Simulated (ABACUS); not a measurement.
**A series of single points on Tc**

System: Tc (P6₃/mmc, 2 atoms in the cell).
Method: Kohn-Sham DFT of a periodic cell, PBE, PseudoDojo NC SR 0.4.1 PBE standard, no spin polarisation (ABACUS 3.10.1).

The 7 runs differ only in the geometry, by an even scaling of the cell at fixed fractional positions. The structure derives from an entry of the Crystallography Open Database.

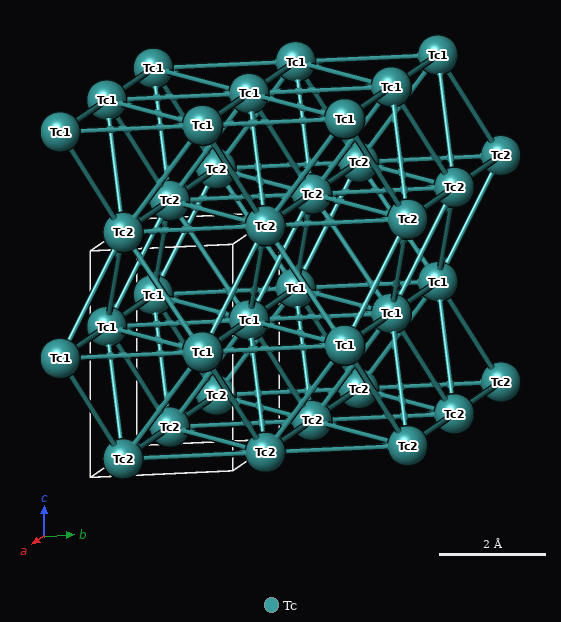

Figure 1. The structure of run 4 (ball-and-stick view of the cell of the calculation, repeated 3 × 3 × 2, seen slightly off an axis; atoms are numbered from 1 in the order of the input).

## Input of run 4
```
INPUT_PARAMETERS
suffix              Tc
calculation         scf
basis_type          pw
pseudo_dir          ./
symmetry            1
dft_functional      pbe
ecutwfc             84
pseudo_rcut         10
nspin               1
nbands              19
ks_solver           dav
smearing_method     fd
smearing_sigma      0.00367493
scf_thr             1e-08
scf_nmax            100
mixing_type         broyden
mixing_beta         0.7
cal_force           1
cal_stress          1
kpar                4
```

## File STRU of run 4
```
ATOMIC_SPECIES
Tc 97.9072 Tc.upf

LATTICE_CONSTANT
1.8897261246

LATTICE_VECTORS
2.7400000000 0.0000000000 0.0000000000
-1.3700000000 2.3729096064 0.0000000000
0.0000000000 0.0000000000 4.3980000000

ATOMIC_POSITIONS
Direct

Tc
0.0
2
0.6666666667 0.3333333333 0.7500000000 1 1 1
0.3333333333 0.6666666667 0.2500000000 1 1 1
```

## File KPT of run 4
```
K_POINTS
0
Gamma
11 11 6 0 0 0
```

Command:
```bash
OMP_NUM_THREADS=1 mpirun -np 4 abacus > log
```

Run 6 differs from it as follows:
```diff
-2.7400000000 0.0000000000 0.0000000000
--1.3700000000 2.3729096064 0.0000000000
-0.0000000000 0.0000000000 4.3980000000
+2.7760567665 0.0000000000 0.0000000000
+-1.3880283832 2.4041356821 0.0000000000
+0.0000000000 0.0000000000 4.4558750580
```

## Results, with one run withheld

| run | volume per atom (Å³) | free energy per atom, from the lowest run given (meV) | pressure (GPa) |
| --- | --- | --- | --- |
| 1 | 13.440 | 74.55 | 25.49 |
| 2 | 13.726 | 36.44 | 17.27 |
| 3 | 14.011 | 12.23 | 9.90 |
| 4 | 14.297 | 0.51 | 3.28 |
| 5 | 14.583 | 0.00 | −2.67 |
| 6 | 14.869 | ? | ? |
| 7 | 15.155 | 28.08 | −12.76 |

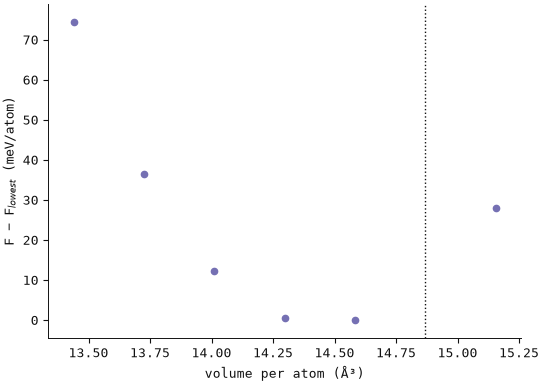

Figure 2. Free energy per atom of the runs given; the dotted line marks run 6.

What should run 6 give?

A cubic polynomial in V^(−2/3) (the Birch–Murnaghan form), fitted to the 6 runs given, misses them by at most 0.03 meV per atom. With x = V^(−2/3) − 0.17066 Å⁻², it reads F = 3.7427 + 4556.9 x + 1.0779e+06 x² + 1.519e+06 x³ (meV per atom). At run 6 it gives 9.52 meV per atom, and the run itself gives 9.54. The slope of the fit gives a pressure −dF/dV of −7.96 GPa there, and the run prints −7.99 GPa. The fit has its minimum at 14.453 Å³ per atom, where V d²F/dV² gives 299 GPa. Cell shape and fractional positions are held, so this is the stiffness under even scaling; the relaxed bulk modulus wasn't computed.

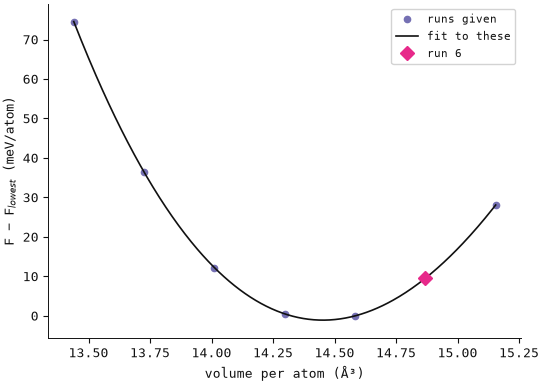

Figure 3. The fit and the withheld run.

## Some lines of the output (run 6)
```
[...]
                          Volume (Bohr^3) = 200.686
                             Volume (A^3) = 29.7386
 E_Fermi        1.6202139387         22.0441415450
 E_Fermi        1.5750640872         21.4298463016
 E_Fermi        1.5865847287         21.5865926705
 E_Fermi        1.5858388891         21.5764450013
 E_Fermi        1.5857684574         21.5754867296
 E_KS(sigma->0) -339.3856645367      -4617.5788572152
 E_Fermi        1.5857690531         21.5754948336
 final etot is -4617.5877011 eV
 EFERMI = 21.575494834 eV
 TOTAL-PRESSURE: -79.921975 KBAR
 !FINAL_ETOT_IS -4617.5877011358606978 eV
```

Cost: 7 timed runs behind this (PBE equation of state; inputs of 2 atoms) needed 3.8 to 6.8 s of wall time each (median 3.9 s), on 4 MPI ranks of Intel Xeon 6975P-C (Granite Rapids). The hosts were shared with other jobs, which can slow a run.
